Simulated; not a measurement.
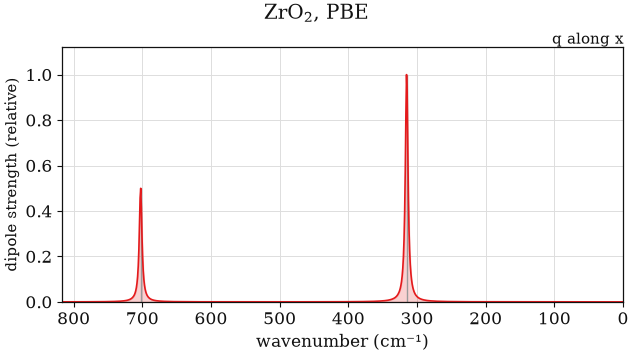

The figure shows the polar optical modes, transverse and longitudinal, approaching the zone centre along x for ZrO₂, space group Fm-3m (No. 225). Lines are broadened by Lorentzians of 4.7 cm⁻¹ full width; the spectrum is scaled to its strongest line.

The given structure:
```
CELL_PARAMETERS angstrom
0.00000 2.48407 2.48407
2.48407 0.00000 2.48407
2.48407 2.48407 0.00000
ATOMIC_POSITIONS crystal
Zr 0.00000 0.00000 0.00000
O 0.25000 0.25000 0.25000
O 0.75000 0.75000 0.75000
```

Method: optical phonons of an insulator on the approach to the zone centre along x, y and z with the field of polar modes, imaginary frequencies are negative; plane waves with PAW datasets. Level: PBE, no spin polarisation.

- wave cutoff: 420 eV
- k mesh: 8×8×8
- occupations: fixed
- pressure: 25 GPa

Which of the stronger lines are transverse and which longitudinal?

The transverse (TO, twofold) lines lie at 315.1 and the longitudinal (LO) ones at 702.5 cm⁻¹, the same along x, y and z by the cubic symmetry.

The PBE phonon run behind this needed 26 s of wall time on one thread of Intel Xeon Platinum 8259CL (Skylake/Cascade Lake), with a peak memory of 0.55 GiB. The command was `dft run input.yaml --threads 1 --pin off --max-ram 3072MiB --backend cpu --events-out ev --progress --plain --runs-dir out`. The host was shared, and the program was a development build.
